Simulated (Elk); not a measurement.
# Single-point calculation of GdP (part 1 of 2)

GdP (Fm-3m, 2 atoms in the cell), computed with DFT, LDA (Perdew-Wang), all-electron APW+lo, Dirac cores, scalar-relativistic bands, spin-polarised (Elk 11.2.3 (patched build)).

The structure derives from a Materials Project entry. It belongs to a series of runs on one base structure; here: magnetic structure factors without spin-orbit coupling, Elk.

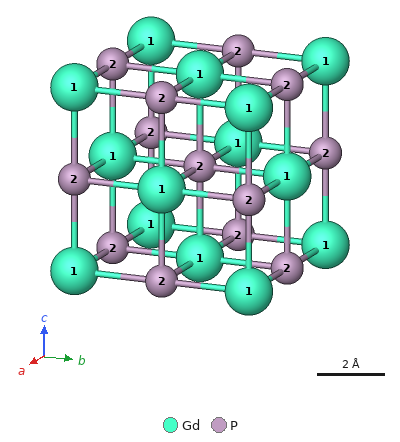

Figure 1. The structure (ball-and-stick view of the cell 4 times as large as that of the calculation, set on its symmetry axes, seen slightly off an axis; atoms are numbered from 1 in the order of the input). Near neighbours in the crystal (not all of them lie inside the picture): Gd has 6 P at 2.87 Å; P has 6 Gd at 2.87 Å.

**Input file (elk.in)**
```
tasks
  0
  195
  196

xctype
  3

rgkmax
  7.5

gmaxvr
  14.0

lmaxapw
  9

lmaxo
  7

lmaxi
  2

nrmtscf
  1.5

nempty
  14

epspot
  1e-06

epsengy
  1e-05

maxscl
  160

lradstp
  4

swidth
  0.0018375

hmaxvr
  5.0

reducebf
  0.5

spinpol
  .true.

sppath
  './'

avec
  0.00000000000 5.42339590702 5.42339590702
  5.42339590702 0.00000000000 5.42339590702
  5.42339590702 5.42339590702 0.00000000000

atoms
  2
  'Gd.in'
  1
  0.000000000000 0.000000000000 0.000000000000   0.00000 0.00000 -0.50000
  'P.in'
  1
  0.500000000000 0.500000000000 0.500000000000   0.00000 0.00000 0.00000

ngridk
  8 8 8
```

**Species file Gd.in**
```
 'Gd'                                       : spsymb
 'gadolinium'                               : spname
  -64.0000                                  : spzn
   286649.2145                              : spmass
  0.250000E-06    2.8000    53.5701    700    : rminsp, rmt, rmaxsp, nrmt
  21                                        : nstsp
   1   0   1   2.00000  T                   : nsp, lsp, ksp, occsp, spcore
   2   0   1   2.00000  T
   2   1   1   2.00000  T
   2   1   2   4.00000  T
   3   0   1   2.00000  T
   3   1   1   2.00000  T
   3   1   2   4.00000  T
   3   2   2   4.00000  T
   3   2   3   6.00000  T
   4   0   1   2.00000  T
   4   1   1   2.00000  T
   4   1   2   4.00000  T
   4   2   2   4.00000  T
   4   2   3   6.00000  T
   4   3   3   3.00000  F
   4   3   4   4.00000  F
   5   0   1   2.00000  F
   5   1   1   2.00000  F
   5   1   2   4.00000  F
   5   2   2   1.00000  F
   6   0   1   2.00000  F
   1                                        : apword
    0.1500   0  F                           : apwe0, apwdm, apwve
   0                                        : nlx
   7                                        : nlorb
   0   2                                    : lorbl, lorbord
    0.1500   0  F                           : lorbe0, lorbdm, lorbve
    0.1500   1  F
   1   2                                    : lorbl, lorbord
    0.1500   0  F                           : lorbe0, lorbdm, lorbve
    0.1500   1  F
   2   2                                    : lorbl, lorbord
    0.1500   0  F                           : lorbe0, lorbdm, lorbve
    0.1500   1  F
   3   2                                    : lorbl, lorbord
    0.1500   0  F                           : lorbe0, lorbdm, lorbve
    0.1500   1  F
   3   2                                    : lorbl, lorbord
    0.1500   0  F                           : lorbe0, lorbdm, lorbve
   -0.3108   0  T
   0   2                                    : lorbl, lorbord
    0.1500   0  F                           : lorbe0, lorbdm, lorbve
   -1.8262   0  T
   1   2                                    : lorbl, lorbord
    0.1500   0  F                           : lorbe0, lorbdm, lorbve
   -0.9546   0  T
```

**Species file P.in**
```
 'P'                                        : spsymb
 'phosphorus'                               : spname
  -15.0000                                  : spzn
   56461.71230                              : spmass
  0.516398E-06    2.2000    39.7177    400    : rminsp, rmt, rmaxsp, nrmt
   7                                        : nstsp
   1   0   1   2.00000  T                   : nsp, lsp, ksp, occsp, spcore
   2   0   1   2.00000  T
   2   1   1   2.00000  T
   2   1   2   4.00000  T
   3   0   1   2.00000  F
   3   1   1   1.00000  F
   3   1   2   2.00000  F
   1                                        : apword
    0.1500   0  F                           : apwe0, apwdm, apwve
   0                                        : nlx
   3                                        : nlorb
   0   2                                    : lorbl, lorbord
    0.1500   0  F                           : lorbe0, lorbdm, lorbve
    0.1500   1  F
   1   2                                    : lorbl, lorbord
    0.1500   0  F                           : lorbe0, lorbdm, lorbve
    0.1500   1  F
   0   2                                    : lorbl, lorbord
    0.1500   0  F                           : lorbe0, lorbdm, lorbve
   -0.5151   0  T
```

Launched with:
```bash
OMP_NUM_THREADS=2 elk
```

**Standard output**
```
┌─────────────────────────────────┐
│ Elk code version 11.2.3 started │
└─────────────────────────────────┘

┌──────────────────┐
│ Current task : 0 │
└──────────────────┘

Warning(gndstate): core states of species 2 leak from the muffin-tin :   0.3190657805E-03

┌────────────────────┐
│ Current task : 195 │
└────────────────────┘

Info(sfacrho): density structure factors written to SFACRHO.OUT

 Energy window :   -1100000.000       1100000.000

┌────────────────────┐
│ Current task : 196 │
└────────────────────┘

Info(sfacmag): magnetic structure factors written to SFACMAG_j.OUT
 for magnetic components j =  1
 (this corresponds to the z-component of the magnetisation)

 Energy window :   -1100000.000       1100000.000

┌──────────────────┐
│ Elk code stopped │
└──────────────────┘
```

**INFO.OUT (set-up, first and last loops)**
```
┌─────────────────────────┐
│ Elk code version 11.2.3 │
└─────────────────────────┘

All units are atomic (Hartree, Bohr, etc.)

┌─────────────────────────────────────────────────┐
│ Ground-state run starting from atomic densities │
└─────────────────────────────────────────────────┘

Lattice vectors :
   0.000000000       5.423395907       5.423395907
   5.423395907       0.000000000       5.423395907
   5.423395907       5.423395907       0.000000000

Reciprocal lattice vectors :
 -0.5792667007      0.5792667007      0.5792667007
  0.5792667007     -0.5792667007      0.5792667007
  0.5792667007      0.5792667007     -0.5792667007

Unit cell volume      :    319.0391082
Brillouin zone volume :   0.7774915584

Muffin-tin inner radius fraction :   0.1000000000E-01

Nuclei treated as point charges

Species : 1 (Gd)
 parameters loaded from : Gd.in
 name : gadolinium
 nuclear charge    :   -64.00000000
 electronic charge :    64.00000000
 atomic mass :    286649.2145
 muffin-tin radius :    2.800000000
 number of radial points in muffin-tin :   1049
 inner part over the whole radius :   0.9701554037E-02
 number on inner part of muffin-tin    :    757
 approximate nuclear radius :   0.9600684756E-04
 number of mesh points to nuclear radius :    401
 atomic positions (lattice), magnetic fields (Cartesian) :
  1 :   0.00000000  0.00000000  0.00000000    0.00000000  0.00000000 -0.50000000

Species : 2 (P)
 parameters loaded from : P.in
 name : phosphorus
 nuclear charge    :   -15.00000000
 electronic charge :    15.00000000
 atomic mass :    56461.71230
 muffin-tin radius :    2.200000000
 number of radial points in muffin-tin :    597
 inner part over the whole radius :   0.9779428352E-02
 number on inner part of muffin-tin    :    421
 approximate nuclear radius :   0.6081821256E-04
 number of mesh points to nuclear radius :    198
 atomic positions (lattice), magnetic fields (Cartesian) :
  1 :   0.50000000  0.50000000  0.50000000    0.00000000  0.00000000  0.00000000

Total number of atoms per unit cell :    2
Total muffin-tin volume :    136.5545607
 ratio of muffin-tin to unit cell volume :   0.4280182496

Spin treatment :
 spin-polarised
 global magnetic field (Cartesian) :    0.000000000       0.000000000       0.000000000
 collinear magnetisation in z-direction

Number of Bravais lattice symmetries :   48
Number of crystal symmetries         :   48
Crystal has inversion symmetry
Real symmetric eigensolver will be used

k-point grid :      8     8     8
k-point offset :    0.000000000       0.000000000       0.000000000
k-point set is reduced with full crystal symmetry group
Total number of k-points :       29

Muffin-tin radius times maximum |G+k| :    7.500000000
 using average radius
Maximum |G+k| for APW functions       :    3.000000000
Maximum (1/2)|G+k|²                   :    4.500000000
Maximum |G| for potential and density :    14.00000000
Constant for pseudocharge density :   10
 order of it for each species :   17  17
 order of it for pair densities of each species (exact exchange by exxq0 0: 18) :   14   8
Radial integration step length :    4

G-vector grid sizes :     35    35    35
Number of G-vectors :    14841

Maximum angular momentum used for
 APW functions            :    9
 outer part of muffin-tin :    7
 inner part of muffin-tin :    2

Total nuclear charge    :   -79.00000000
Total core charge       :    56.00000000
Total valence charge    :    23.00000000
Total excess charge     :    0.000000000
Total electronic charge :    79.00000000

Effective Wigner radius, rₛ :   0.9878918609

Number of empty states         :     28
Total number of valence states :     80
Total number of core states    :     56

Third-order local-orbitals added for an l without core states : T
Total number of local-orbitals :     39

Exchange-correlation functional :      3     0     0
 Perdew-Wang/Ceperley-Alder, Phys. Rev. B 45, 13244 (1992)
 gradient requirement :    0
 local density approximation (LDA)

Smearing type :    3
 Fermi-Dirac
Smearing width :   0.1837500000E-02
Effective electronic temperature (K) :    580.2366081

Mixing type :    3
 Broyden mixing, J. Phys. A: Math. Gen. 17, L317 (1984)

Kohn-Sham potential initialised from atomic data

┌──────────────────────────────┐
│ Self-consistent loop started │
└──────────────────────────────┘

┌─────────────────┐
│ Loop number : 1 │
└─────────────────┘

Energies :
 Fermi                       :     0.11218315145490
 sum of occupied eigenvalues :     -7137.4303208616
 electron kinetic            :      12630.302478009
 core electron kinetic       :      12408.881554847
 Coulomb                     :     -23979.990197405
 Coulomb potential           :     -19411.220639126
 nuclear-nuclear             :     -1009.6753277989
 electron-nuclear            :     -26546.734036263
 Hartree                     :      3576.4191666576
 Madelung                    :     -14274.379877842
 xc potential                :     -355.94779204734
 xc effective B-field        :    -0.63615729156040
 external B-field            :      0.0000000000000
 exchange                    :     -257.36524535591
 correlation                 :     -7.5117108211674
 electron entropic           :    -0.36768435357626E-04
 total energy                :     -11614.564712342
 (external B-field energy excluded from total)

Charges :
 core                        :    56.00000000
 valence                     :    23.00000000
 interstitial                :    3.458694056
 muffin-tins (core leakage)
  species : 1 (Gd)
   atom 1                    :    61.87292215     (  0.9439016750E-05)
  species : 2 (P)
   atom 1                    :    13.66838379     (  0.3215255167E-03)
 total in muffin-tins        :    75.54130594
 total calculated charge     :    78.99902828
 total charge                :    79.00000000
 error                       :   0.9717221127E-03

Moments :
 interstitial                :   0.7586830108E-01
 muffin-tins
  species : 1 (Gd)
   atom 1                    :    6.960436747
  species : 2 (P)
   atom 1                    :  -0.3635816610E-01
 total in muffin-tins        :    6.924078581
 total moment                :    6.999946882

┌─────────────────┐
│ Loop number : 2 │
└─────────────────┘
```

The Elk run behind this (2 atoms in its input) needed 39 s of wall time on 2 threads of Intel Xeon Platinum 8488C (Sapphire Rapids). The host was shared with other jobs, which can slow a run.
